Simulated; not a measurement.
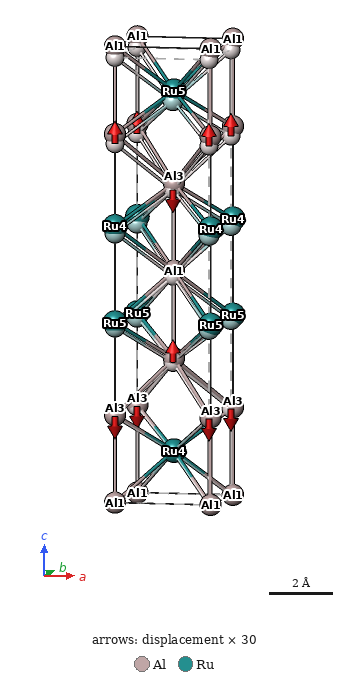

Crystalline Al₃Ru₂ (set up in I4/mmm), drawn pale, and a changed version of it, drawn solid. The red arrows show how the atoms are displaced (without the part that the change of the cell carries along), magnified 30 times. A ball-and-stick model of the conventional cell (2 times the calculation's cell), seen slightly off an axis. Lengths and directions refer to the drawn axes.

All numbers below come from DFT PBEsol, scalar-relativistic, plane waves, PAW. (plane-wave cutoff 420 eV; k-point mesh 16 × 16 × 16; occupations gaussian; smearing width 0.1 eV; no spin polarisation)

Question: Describe the change and its computed effect.

Answer: The volume is changed by +6.0 %. The cell's shape and the atoms are relaxed at that volume. It costs 25.7 meV per atom. The pressure goes from 0.0 to −9.6 GPa. It is metallic before and after. The drawn cell changes as follows: a = b 3.073 → 3.126 Å (+1.7 %), c 14.252 → 14.606 Å (+2.5 %); the volume changes by +6.0 %. The largest moves relative to the cell, 0.025 Å, are those of Al atoms. By element the largest moves are Al 0.025 Å, Ru 0.003 Å. Among the bonded contacts that change: Al–Al 2.701 → 2.784 Å, Al–Ru 2.644 → 2.694 Å, Al–Al 2.761 → 2.805 Å, Al–Ru 2.510 → 2.546 Å. The space group stays I4/mmm (No. 139).

Wall-clock times with 5 atoms in the input: PBEsol fixed-volume relaxation, 63 s; PBEsol single point, 85 s. They ran on one thread of Intel Xeon 6975P-C (Granite Rapids). Launch command: `dft run input.yaml --threads 1 --pin off --max-ram 2560MiB --backend cpu --events-out ev --progress --plain --runs-dir out`. Each time covers all that its run computed. The hosts were shared with other jobs. The program was a development build.
